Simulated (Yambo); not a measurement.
System: zincblende BP, space group F-43m, 2 atoms in the primitive cell; cubic a = 4.538 Å. Starting point: PBE, PseudoDojo 0.4.1 SR PBE standard, no spin polarisation, no spin-orbit coupling, 6×6×6 k mesh, 1034 eV cutoff, fixed occupations (Yambo). Many-body step: HF with cutoff of exchange and Vxc 76 Ry.

In PBE the smallest gap over these k points is 1.35 eV, with direct gaps of 3.41 eV at Γ and 5.46 eV at X.

Q: What does HF give?

A: Over the k points that were corrected, the smallest gap goes from 1.35 eV in PBE (Γ to X) to 7.24 eV in HF (Γ to X), a change of +5.89 eV (+437 %). Counted from the valence top, the lowest empty level moves by +6.36 eV at Γ and +5.89 eV at X: a spread of 0.47 eV on a mean of 6.12 eV, so one scissor shift describes this level only roughly. The top filled level also moves against the valence top, by −1.78 eV at X.

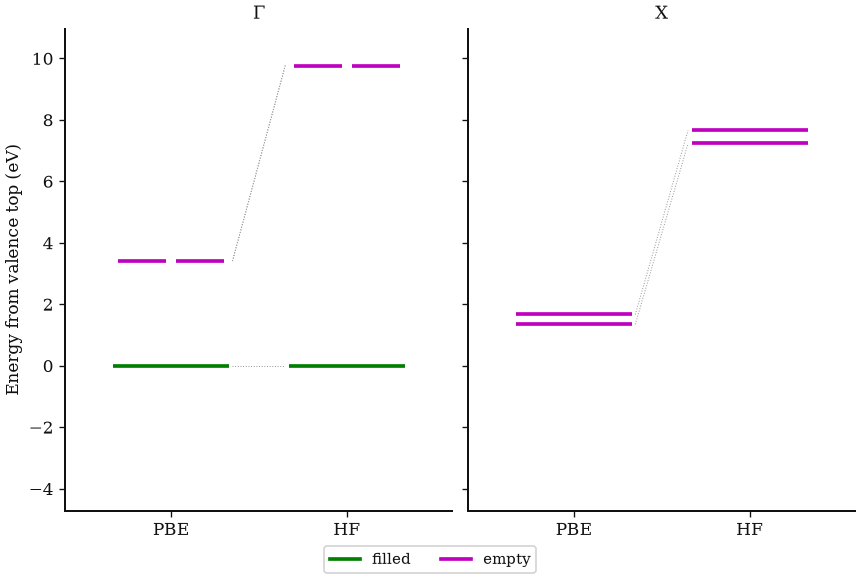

Levels at Γ and X in PBE and in HF, each set counted from its own valence top. Only the states that were corrected are drawn, so degenerate partners can be missing.

| k point | PBE direct gap (eV) | HF direct gap (eV) |
| --- | --- | --- |
| Γ | 3.41 | 9.77 |
| X | 5.46 | 13.13 |

Hartree-Fock has no screening and overstates gaps by far. This k mesh misses the band edges, so its gaps are larger than the crystal's. The k mesh is thin for exact exchange.

Run time: the Yambo run behind this (2 atoms in its input) needed 0.95 s of wall time on one thread of Arm Neoverse V2. The host was shared with other jobs. The ground-state run before it isn't counted.
